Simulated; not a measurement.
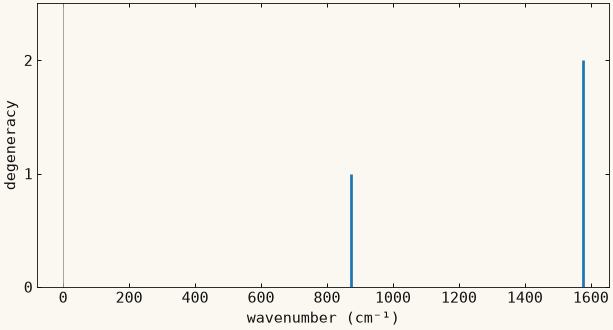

The figure shows the zone-centre optical phonon frequencies (the three acoustic modes are left out).

Calculation: harmonic phonon frequencies at the zone centre with atoms at rest in the given cell, without the long-range term of polar modes, the three translations left out, imaginary frequencies are negative; plane waves with PAW datasets, Γ-centred k mesh. Level: PBEsol, no spin polarisation.

Q: For which of these solids was it computed?
A. C, R-3m (No. 166), 9.5 Å³/atom
B. Ta₂C, P-3m1 (No. 164), 13.3 Å³/atom
C. Ga₂O, P-3m1 (No. 164), 15.0 Å³/atom

A: A, C: modes from 872.1 to 1577.6 cm⁻¹. The others give: Ta₂C, modes from 133.2 to 681.4 cm⁻¹; Ga₂O, modes from 44.3 to 430.1 cm⁻¹.

For C, limits of the calculation: a crossing between the sampled k points may be missed; response not fully shown to be converged on the k mesh.

For Ga₂O, limits of the calculation: metal sensitive to the k mesh; no spin polarisation, a magnetic state may lie lower.

For Ta₂C, limits of the calculation: metal sensitive to the k mesh.

Cost: 3 timed runs behind this (PBEsol phonon) took 4.7 to 15 min of wall time each, on 1 to 2 threads of various AMD EPYC, Arm Neoverse and Intel Xeon processors. The hosts were shared, and the program was a development build.
